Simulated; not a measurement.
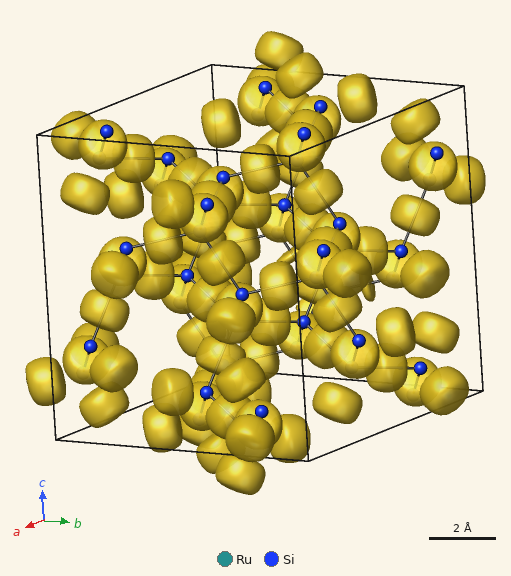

Figure 1: Si47Ru (cell with a defect). Isosurface of the electron localisation function at 0.75 (yellow), seen at an oblique angle. Core shells and regions of very low density are left out. Sticks mark near contacts.

The program warned that a starting moment wasn't kept; spin-polarised, but the moments vanished.

Level of theory: DFT PBE, scalar-relativistic, plane waves, PAW.

In a PAW calculation such maps are meaningful between the atoms, not at the nuclei.

Q: Describe the localisation domains.

A: The surface consists of 92 regions between bonded Si–Si atoms (shared pairs) and four lobes of the valence shell of Si pointing towards Ru (polar bonds), counted in one cell of 48 atoms. Any copies at cell faces, edges or corners count once.

Values along some short contacts:
Si–Ru (2.32 Å): the ELF peaks at about 0.85 in the valence shell of Si, 0.8 Å from its nucleus, and is about 0.55 at the midpoint. Si–Si (2.36 Å): the ELF peaks at about 0.95 between the atoms, as expected for a shared electron pair.

Q: Metal or insulator at this level of theory?

A: It is gapped, with a Kohn–Sham gap of 0.98 eV on the k-point mesh (the band edges may lie off the mesh, which would make the gap smaller).

Run time: the PBE relaxation behind this (48 atoms in its input) took 2.5 min (wall time) on 4 threads of Arm Neoverse V1, with a peak memory of 2.9 GiB. Launch command: `dft run input.yaml --threads 4 --pin off --max-ram 6144MiB --backend cpu --events-out ev --progress --plain --runs-dir out`. The host was shared with other jobs. The program was a development build.
